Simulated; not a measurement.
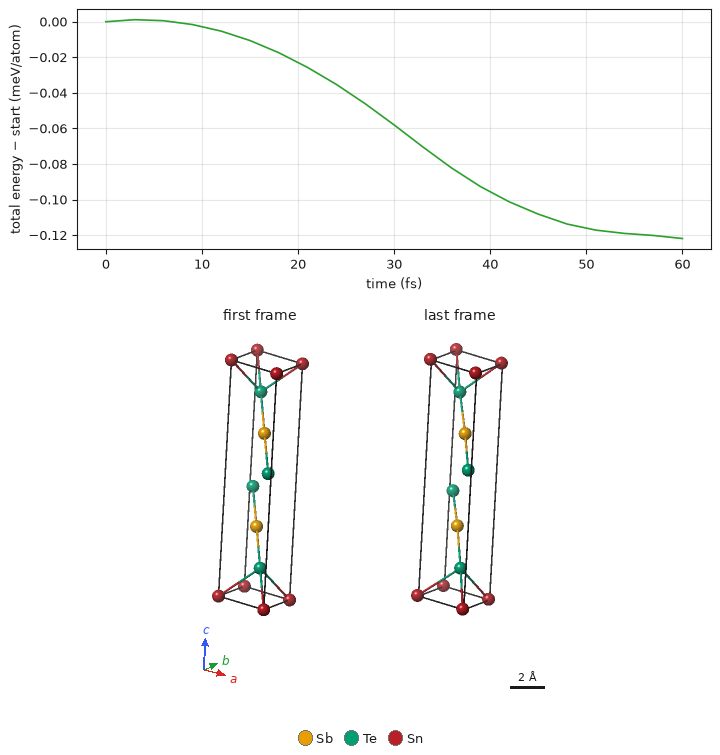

Molecular dynamics of a 7-atom cell of SnSb₂Te₄ (set up in R-3m), 60 fs long. A ball-and-stick model of the simulation cell, seen slightly off an axis. Bonds to atoms that aren't drawn are left out.

Computed with an electronic-structure code, DFT, PAW plane waves, PBE. Run with plane-wave cutoff 420 eV; k-point mesh 4 × 4 × 1; cold smearing 0.15 eV; constant energy (NVE); velocities drawn for 100 K; time step 3 fs.

> How well is the energy conserved, and can the run be trusted?

The total energy stays between −0.12 and 0.0011 meV per atom of its start. A straight-line fit has a slope that amounts to −0.15 meV per atom over 60 fs (0.3 % of the mean kinetic energy), and the ripple about it is under 0.1 % of the kinetic energy's fluctuation. With a drift under 2 % and a ripple under 7 %, the integration is accurate. The mean temperature in the second half is 674 K (standard deviation 147 K). It is well above the start because potential energy is released as heat. The potential energy still changes at the end, so equilibrium isn't shown. The potential energy in the second half lies on average 63.7 meV per atom below the first frame. The first frame is far from relaxed (forces up to 2.4 eV/Å), so much of the motion is the structure settling.

The run behind this (7 atoms in its input) took 81 s of wall time on 2 threads of Arm Neoverse V1, with a peak memory of 0.59 GiB. The command was `dft run input.yaml --threads 2 --pin off --max-ram 2560MiB --backend cpu --events-out ev --progress --plain --runs-dir out`. The host was shared, and the program was a development build.
